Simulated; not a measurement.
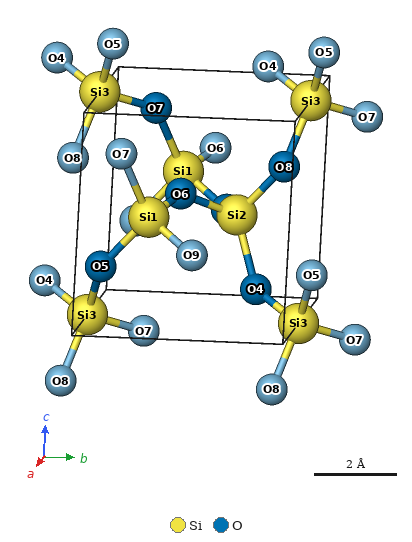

**Figure 1.** The structure (ball-and-stick view of the cell of the calculation, set on other vectors, seen slightly off an axis; neighbours outside the cell are drawn fainter; atoms are numbered from 1 in the order of the input). An atom can appear more than once, as a periodic image.

**SiO$_{2}$: a changed input and its effect**

System: SiO$_{2}$ (9 atoms in the cell).
Method of run A: DFT LDA+D3(BJ), scalar-relativistic, plane waves, PAW, PAW set soft_1, no spin polarisation.

The structure derives from an entry of the Crystallography Open Database. Text and figures count atoms from 1; the logs count them from 0 in places.

### Input, run A
```yaml
crystal:
  lattice:
    - [5.4719397107, -0.7137312666, 0.0]
    - [-3.3540792637, 5.0957044308, 0.0]
    - [0.0, 0.0, 5.2868446227]
  atoms:
    - { symbol: Si, position: [0.4558721286, 0.0, 0.6666666667] }
    - { symbol: Si, position: [0.0, 0.4558721286, 0.3333333333] }
    - { symbol: Si, position: [0.5441278714, 0.5441278714, 0.0] }
    - { symbol: O, position: [0.2899859244, 0.4056139689, 0.2317931497] }
    - { symbol: O, position: [0.5943860311, 0.8843719556, 0.8984598164] }
    - { symbol: O, position: [0.1156280444, 0.7100140756, 0.565126483] }
    - { symbol: O, position: [0.4056139689, 0.2899859244, 0.7682068503] }
    - { symbol: O, position: [0.8843719556, 0.5943860311, 0.1015401836] }
    - { symbol: O, position: [0.7100140756, 0.1156280444, 0.434873517] }
basis:
  ecutwfc: 520.0
kpoints:
  mp_grid: { grid: [6, 6, 4] }
hamiltonian:
  xc: lda
  pseudopotentials: { kind: paw, paw: { folder: soft_1 } }
  dispersion: d3bj
scf:
  occupations: { method: gaussian, width: 0.05 }
output:
  forces: true
  stress: true
  eigenvalues: true
```

Launched with:
```bash
dft run input.yaml --threads 2 --pin off --max-ram 4096MiB --backend cpu --events-out ev --progress --plain --runs-dir out
```

Hardware: 2 threads of Arm Neoverse N1, 98 GiB of memory available, shared host.

### Output, shortened to warnings, some set-up lines, iterations and results (run A)
```
Warning: [file] the record states the generating functional pbe (its physics header spells it `PBE`), which answers neither for hamiltonian.xc's functional nor for the lda family's — results may be inconsistent (PPs are generated against a specific XC)
Warning: [file] the record states the generating functional pbe (its physics header spells it `PBE`), which answers neither for hamiltonian.xc's functional nor for the lda family's — results may be inconsistent (PPs are generated against a specific XC)
Warning: the engine holds no damping parameters fitted to this dispersion correction and functional, so the run takes those fitted to pbe (hamiltonian.dispersion, under Limitations)
Basis set: ecut = 520 eV, 3633 PW (Γ)
Symmetry: 1 space group operations
k-points: 76 of 144 (time reversal used)
Initial density: superposition of atomic densities (chi_scale 0.1, normalization cell, long waves kept (reshape's long-wave potential 0.04 eV rms))
[...]
SCF iter   1: F=—  HF=-5166.349780 eV  |F-HF|=—  |Δ(HF+E_count)|=         —  Δρ=9.84e-2  dr2=1.33e1  ethr=3.10e-3  ⟨swp⟩=6.6  Hψ=12850  notcnv=0  defer=80
SCF iter   2: F=—  HF=-5162.989600 eV  |F-HF|=—  |Δ(HF+E_count)|=    3.36e0  Δρ=4.46e-2  dr2=1.05e0  ethr=3.10e-3  ⟨swp⟩=3.3  Hψ=5858  notcnv=0  defer=240
SCF iter   3: F=—  HF=-5162.760353 eV  |F-HF|=—  |Δ(HF+E_count)|=   2.29e-1  Δρ=1.92e-2  dr2=3.17e-1  ethr=2.20e-3  ⟨swp⟩=2.9  Hψ=4417  notcnv=0  defer=171
SCF iter   4: F=—  HF=-5162.703163 eV  |F-HF|=—  |Δ(HF+E_count)|=   5.72e-2  Δρ=7.67e-3  dr2=5.88e-2  ethr=6.59e-4  ⟨swp⟩=3.0  Hψ=4127  notcnv=0  defer=171
SCF iter   5: F=—  HF=-5162.691598 eV  |F-HF|=—  |Δ(HF+E_count)|=   1.16e-2  Δρ=1.27e-3  dr2=1.88e-3  ethr=1.22e-4  ⟨swp⟩=3.0  Hψ=5176  notcnv=0  defer=184
SCF iter   6: F=—  HF=-5162.692652 eV  |F-HF|=—  |Δ(HF+E_count)|=   1.05e-3  Δρ=7.68e-4  dr2=6.77e-4  ethr=3.91e-6  ⟨swp⟩=2.0  Hψ=3513  notcnv=0  defer=108
SCF iter   7: F=—  HF=-5162.692588 eV  |F-HF|=—  |Δ(HF+E_count)|=   6.46e-5  Δρ=1.75e-4  dr2=5.02e-5  ethr=1.41e-6  ⟨swp⟩=2.0  Hψ=3521  notcnv=0  defer=108
SCF iter   8: F=—  HF=-5162.692574 eV  |F-HF|=—  |Δ(HF+E_count)|=   1.39e-5  Δρ=5.04e-5  dr2=4.48e-6  ethr=1.05e-7  ⟨swp⟩=2.1  Hψ=3600  notcnv=0  defer=108
SCF iter   9: F=—  HF=-5162.692577 eV  |F-HF|=—  |Δ(HF+E_count)|=   3.43e-6  Δρ=4.17e-5  dr2=2.04e-6  ethr=9.33e-9  ⟨swp⟩=2.0  Hψ=3691  notcnv=0  defer=108
SCF iter  10: F=—  HF=-5162.692577 eV  |F-HF|=—  |Δ(HF+E_count)|=   1.60e-7  Δρ=1.51e-5  dr2=2.84e-7  ethr=4.25e-9  ⟨swp⟩=2.0  Hψ=3691  notcnv=0  defer=108
SCF iter  11: F=-5162.692577 eV  HF=-5162.692577 eV  |F-HF|=2.92e-9  |Δ(HF+E_count)|=   3.58e-8  Δρ=3.98e-6  dr2=2.38e-8  ethr=2.08e-10  ⟨swp⟩=12.7  Hψ=11403  notcnv=0
SCF 1 converged in 11 iterations: F = -5162.692577 eV  dr2 = 2.38e-8
SCF converged after 11 iterations
Free energy (F): -5162.692577 eV
Harris-Foulkes:  -5162.692577 eV  (|F-HF|=2.92e-9)
Internal energy: -5162.692577 eV  (E = F + TS)
E sigma→0 (E₀):  -5162.692577 eV
Fermi energy:    2.524525 eV
--- Per-component energies (eV) ---
  E_band       = -254.909499
  E_kinetic    = 1117.685342
  E_local      = -2946.725032  (includes V_loc(G=0)·N_el)
  E_nonlocal   = 386.121701
  E_hartree    = 1067.547931
  E_xc         = -580.888683
  E_vxc        = -675.707640  (∫ρ·V_xc dr)
  E_paw        = -2363.981535  (= ΣΔE_a)
  E_vpaw       = -271.383001  (= ΣTr[D̂ρ^β])
  E_aug_tail   = 0.001310  (compensation charges beyond the density's cutoff)
  E_ewald      = -1842.220433
  E_disp       = -1.067700  (pairwise vdW)
  E_core_change = 0.834521  (= ΣΔE_core)
  E_smearing   = -0.000000  (= −TS)
  E_closure    = -0.000000  (closes the sum)
  Σ components = -5162.692577   (vs F -5162.692577, Δ=0.00e0)
--- Forces (eV/Å), atoms counted from 1 ---
  atom   1  Si     0.89326426    -0.04455547     3.17801940
  atom   2  Si    -0.19007998     1.18574403    -1.46059214
  atom   3  Si     1.33527942    -0.08909871    -1.49125325
  atom   4  O     -3.71613451     1.77830367     0.75533273
  atom   5  O     -0.42858617    -1.37012428    -0.88619317
  atom   6  O      0.63427936    -1.69142393    -1.57740817
  atom   7  O      1.91842670    -1.21430607     0.23005422
  atom   8  O     -0.19624819    -1.32806007     1.36785806
  atom   9  O     -0.25021897     2.77353666    -0.11582605
  max |Σ_I F_I| component: 1.81e-5 eV/Å
--- Stress (GPa, compression-positive) ---
      -33.754414      20.988625      -3.234047
       20.988625     -34.151553      -0.423942
       -3.234047      -0.423942     -17.620706
  P = ⅓ Tr σ = -28.5089 GPa (-285.089 kbar)
```

Run B used a changed input.

### The two runs side by side

```tsv
quantity	run A	run B
outcome	converged	converged
free energy per atom (eV)	−573.6325	−573.6330
gap on the mesh (eV)	2.23	2.23
pressure (GPa)	−28.51	−28.52
largest force (eV/Å)	4.188	4.188
SCF iterations	11	11
irreducible k-points	76	76
plane waves at Γ	3633	5673
wall time (shared host)	39 s	59 s
```

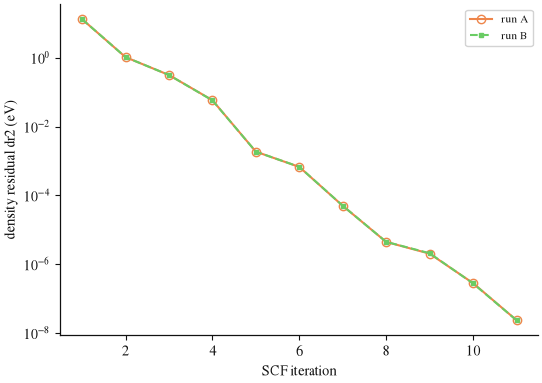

**Figure 2.** Convergence of the two runs: density residual dr2 against the SCF iteration. Run A takes 11 iterations in all, and run B takes 11.

What was changed in the input?

The change (lines with − go, lines with + come):
```diff
-  ecutwfc: 520.0
+  ecutwfc: "51.4 Ry"
+accuracy: medium
```

The free energy of run B is 0.46 meV per atom lower, which measures how much it depends on this numerical setting. More plane waves can only lower the energy of a fixed Hamiltonian, so the higher cutoff gives the lower value. The number of SCF iterations is the same. The plane waves at Γ go from 3633 to 5673. On the same kind of shared host run B took about 1.5 times as long.

### Output, shortened to warnings, some set-up lines, iterations and results (run B)
```
Warning: [file] the record states the generating functional pbe (its physics header spells it `PBE`), which answers neither for hamiltonian.xc's functional nor for the lda family's — results may be inconsistent (PPs are generated against a specific XC)
Warning: [file] the record states the generating functional pbe (its physics header spells it `PBE`), which answers neither for hamiltonian.xc's functional nor for the lda family's — results may be inconsistent (PPs are generated against a specific XC)
Warning: the engine holds no damping parameters fitted to this dispersion correction and functional, so the run takes those fitted to pbe (hamiltonian.dispersion, under Limitations)
Basis set: ecut = 699.3326265218916 eV, 5673 PW (Γ)
Symmetry: 1 space group operations
k-points: 76 of 144 (time reversal used)
Initial density: superposition of atomic densities (chi_scale 0.1, normalization cell, long waves kept (reshape's long-wave potential 0.04 eV rms))
[...]
SCF iter   1: F=—  HF=-5166.354079 eV  |F-HF|=—  |Δ(HF+E_count)|=         —  Δρ=9.84e-2  dr2=1.33e1  ethr=3.10e-3  ⟨swp⟩=6.7  Hψ=13005  notcnv=0  defer=77
SCF iter   2: F=—  HF=-5162.993592 eV  |F-HF|=—  |Δ(HF+E_count)|=    3.36e0  Δρ=4.46e-2  dr2=1.05e0  ethr=3.10e-3  ⟨swp⟩=3.3  Hψ=5861  notcnv=0  defer=240
SCF iter   3: F=—  HF=-5162.764301 eV  |F-HF|=—  |Δ(HF+E_count)|=   2.29e-1  Δρ=1.92e-2  dr2=3.17e-1  ethr=2.20e-3  ⟨swp⟩=2.8  Hψ=4392  notcnv=0  defer=171
SCF iter   4: F=—  HF=-5162.707067 eV  |F-HF|=—  |Δ(HF+E_count)|=   5.72e-2  Δρ=7.62e-3  dr2=5.82e-2  ethr=6.60e-4  ⟨swp⟩=3.0  Hψ=4115  notcnv=0  defer=171
SCF iter   5: F=—  HF=-5162.695646 eV  |F-HF|=—  |Δ(HF+E_count)|=   1.14e-2  Δρ=1.28e-3  dr2=1.88e-3  ethr=1.21e-4  ⟨swp⟩=3.0  Hψ=5179  notcnv=0  defer=184
SCF iter   6: F=—  HF=-5162.696696 eV  |F-HF|=—  |Δ(HF+E_count)|=   1.05e-3  Δρ=7.71e-4  dr2=6.81e-4  ethr=3.92e-6  ⟨swp⟩=2.0  Hψ=3520  notcnv=0  defer=108
SCF iter   7: F=—  HF=-5162.696631 eV  |F-HF|=—  |Δ(HF+E_count)|=   6.48e-5  Δρ=1.76e-4  dr2=5.04e-5  ethr=1.42e-6  ⟨swp⟩=2.0  Hψ=3518  notcnv=0  defer=108
SCF iter   8: F=—  HF=-5162.696708 eV  |F-HF|=—  |Δ(HF+E_count)|=   7.66e-5  Δρ=5.07e-5  dr2=4.49e-6  ethr=1.05e-7  ⟨swp⟩=2.1  Hψ=3569  notcnv=0  defer=108
SCF iter   9: F=—  HF=-5162.696711 eV  |F-HF|=—  |Δ(HF+E_count)|=   3.44e-6  Δρ=4.24e-5  dr2=2.10e-6  ethr=9.36e-9  ⟨swp⟩=2.0  Hψ=3691  notcnv=0  defer=108
SCF iter  10: F=—  HF=-5162.696711 eV  |F-HF|=—  |Δ(HF+E_count)|=   1.74e-7  Δρ=1.49e-5  dr2=2.78e-7  ethr=4.38e-9  ⟨swp⟩=2.0  Hψ=3691  notcnv=0  defer=108
SCF iter  11: F=-5162.696711 eV  HF=-5162.696711 eV  |F-HF|=2.99e-9  |Δ(HF+E_count)|=   3.88e-8  Δρ=3.99e-6  dr2=2.37e-8  ethr=2.08e-10  ⟨swp⟩=12.9  Hψ=11486  notcnv=0
SCF 1 converged in 11 iterations: F = -5162.696711 eV  dr2 = 2.37e-8
SCF converged after 11 iterations
Free energy (F): -5162.696711 eV
Harris-Foulkes:  -5162.696711 eV  (|F-HF|=2.99e-9)
Internal energy: -5162.696711 eV  (E = F + TS)
E sigma→0 (E₀):  -5162.696711 eV
Fermi energy:    2.524383 eV
--- Per-component energies (eV) ---
  E_band       = -254.913719
  E_kinetic    = 1117.710654
  E_local      = -2946.741338  (includes V_loc(G=0)·N_el)
  E_nonlocal   = 386.108524
  E_hartree    = 1067.548596
  E_xc         = -580.893717
  E_vxc        = -675.713781  (∫ρ·V_xc dr)
  E_paw        = -2363.976267  (= ΣΔE_a)
  E_vpaw       = -271.377606  (= ΣTr[D̂ρ^β])
  E_aug_tail   = 0.000450  (compensation charges beyond the density's cutoff)
  E_ewald      = -1842.220433
  E_disp       = -1.067700  (pairwise vdW)
  E_core_change = 0.834521  (= ΣΔE_core)
  E_smearing   = -0.000000  (= −TS)
  E_closure    = -0.000000  (closes the sum)
  Σ components = -5162.696711   (vs F -5162.696711, Δ=0.00e0)
--- Forces (eV/Å), atoms counted from 1 ---
  atom   1  Si     0.89409056    -0.04517502     3.17731832
  atom   2  Si    -0.19086381     1.18566187    -1.45980902
  atom   3  Si     1.33567718    -0.09035106    -1.49112533
  atom   4  O     -3.71574167     1.77870140     0.75450974
  atom   5  O     -0.42919690    -1.36992926    -0.88688134
  atom   6  O      0.63495041    -1.69147301    -1.57782019
  atom   7  O      1.91836466    -1.21330251     0.23117086
  atom   8  O     -0.19688782    -1.32836129     1.36802618
  atom   9  O     -0.25040872     2.77424590    -0.11539682
  max |Σ_I F_I| component: 1.70e-5 eV/Å
--- Stress (GPa, compression-positive) ---
      -33.762925      20.987383      -3.233945
       20.987383     -34.160271      -0.424066
       -3.233945      -0.424066     -17.630404
  P = ⅓ Tr σ = -28.5179 GPa (-285.179 kbar)
```

For both runs: Warnings: the PAW datasets were made with another functional; the dispersion correction has no parameters fitted for this combination and takes those fitted for PBE. The cell is under a tension of 29 GPa at this level, so it is not at its equilibrium volume.
